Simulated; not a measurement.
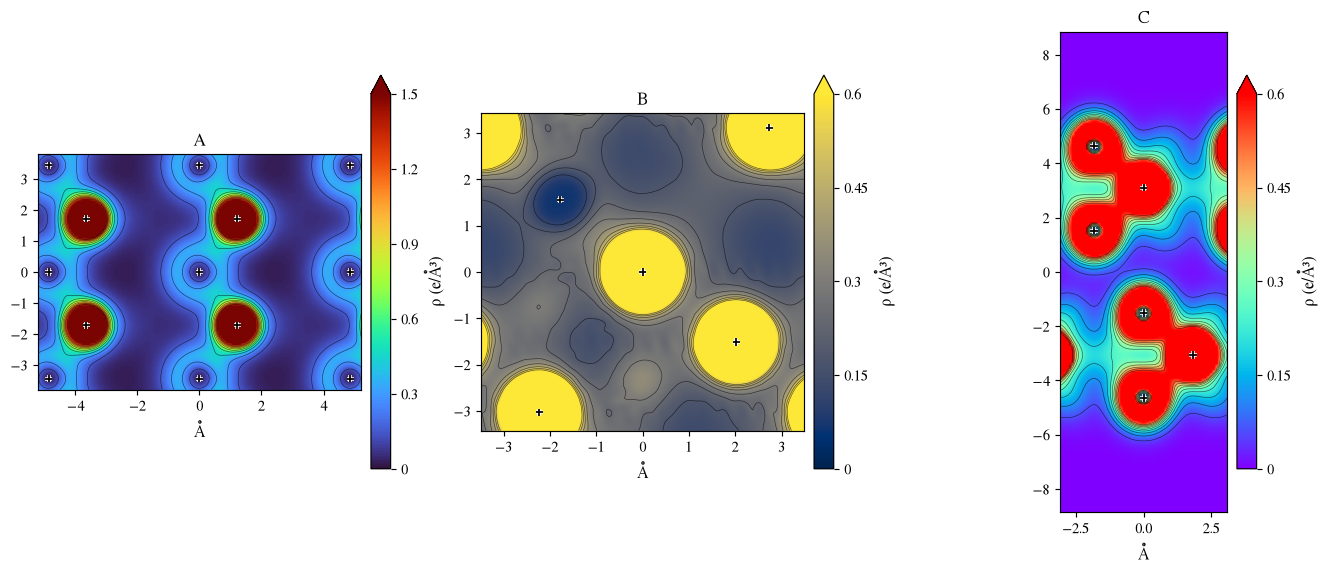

The valence charge density (pseudo) of 3 systems, each on a plane through atoms (crosses mark nuclei in the plane).

All numbers below come from an electronic-structure code, Kohn-Sham DFT of a periodic cell, PBE, built-in PAW.

System 1: AlCu, the (110) plane of the conventional cell. Space group P-1; a structure from a database of computed crystals, not necessarily the ambient phase; computed pressure about 7 GPa in this cell.

```
CELL_PARAMETERS angstrom
4.02850 0.00000 0.00000
1.99681 5.94648 0.00000
2.00774 2.07530 5.57917
ATOMIC_POSITIONS crystal
Cu 0.10905 0.22745 0.55437
Cu 0.89095 0.77255 0.44563
Cu 0.26030 0.75849 0.72417
Cu 0.73970 0.24151 0.27583
Cu 0.00000 0.00000 0.00000
Al 0.37683 0.00623 0.23941
Al 0.62317 0.99377 0.76059
Al 0.15485 0.53952 0.15042
Al 0.84515 0.46048 0.84958
Al 0.50000 0.50000 0.50000
```

System 2: WS2 (slab), the (110) plane of the calculation cell, a cut from vacuum to vacuum. Not relaxed (largest force component 0.7 eV/Å).

System 3: SiO, the (101) plane of the conventional cell. Space group F-43m; a generated structure, not necessarily the stable one.

```
Si O
1.0
     4.86728    0.00000    0.00000
     0.00000    0.00000   -4.86728
     0.00000    4.86728    0.00000
Si O
4 4
Direct
  0.75000 0.75000 0.25000
  0.25000 0.75000 0.75000
  0.25000 0.25000 0.25000
  0.75000 0.25000 0.75000
  0.50000 0.50000 0.00000
  0.00000 0.50000 0.50000
  0.00000 0.00000 0.00000
  0.50000 0.00000 0.50000
```

Which map belongs to which system?

Panel A is system 3, SiO: the plane holds Si and O. Si–O (2.11 Å): ρ is about 0.48 e/Å³ halfway. Panel B is system 1, AlCu: the plane holds Cu and Al. Al–Cu (2.36 Å): ρ is about 0.37 e/Å³ halfway. Panel C is system 2, WS2: the plane holds S and W. W–S (2.39 Å): ρ at the midpoint is about 0.65 e/Å³.

Run times: 3 timed runs behind this (PBE single point; inputs of 2 to 10 atoms) took 0.96 to 19 s of wall time each, on 1 to 4 threads of Arm Neoverse V1 or Intel Xeon at 2.3 GHz. Launch command of the longest: `dft run input.yaml --threads 4 --pin off --max-ram 11264MiB --backend cpu --events-out ev --progress --plain --runs-dir out`. The hosts were shared, so the times are rough. The program was a development build.
